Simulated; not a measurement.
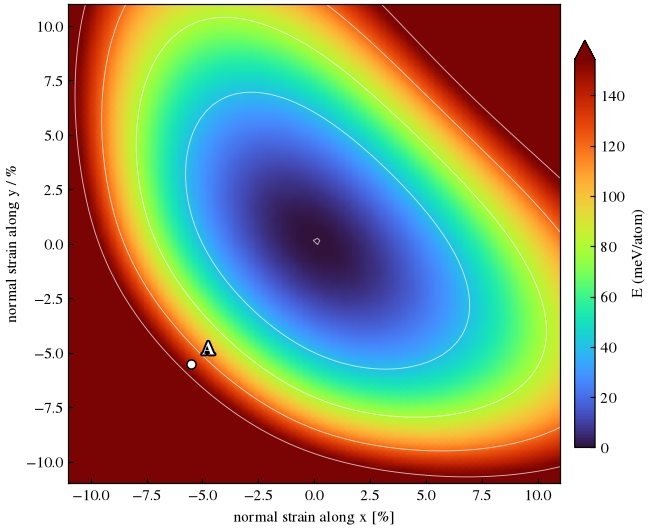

TiRh (P4/mmm, No. 123; 2 atoms in the cell). The energy is mapped over two homogeneous strains (x along [1 0 0], y along [0 1 0], z along [0 0 1] of the conventional cell). First axis: normal strain along x. Second axis: normal strain along y. Nothing is relaxed (symmetry fixes all fractional coordinates). The scan uses a 5 × 5 grid; 15 points were computed and 10 follow by symmetry. Points are written as (first, second). Energies: meV/atom, counted from the lowest grid point. All numbers below come from DFT r2SCAN, scalar-relativistic, plane waves, PAW. Settings: cutoff 520 eV, k-mesh 16×16×14 in the order of the run's cell vectors, methfessel-paxton smearing 0.2 eV, no spin polarisation.

Drawn: a smooth colour map with a few white contour lines, one colour for all values above the top of the scale, the point A. Between grid points the surface is interpolated.

Question: Is A at rest? If not, where is it pushed?

Answer: A, at (−5.5 %, −5.5 %), is not a stationary point. The computed force is 28 meV/atom for each 1 % towards larger values of normal strain along x and 28 meV/atom for each 1 % towards larger values of normal strain along y.

Cost: the run behind this (2 atoms in its input) took 5 min of wall time on one thread of Intel Xeon 6975P-C (Granite Rapids). Command: `dft run input.yaml --threads 1 --pin off --max-ram 2048MiB --backend cpu --events-out ev --progress --plain --runs-dir out`. The host was shared, so the time is rough. The program was a development build.
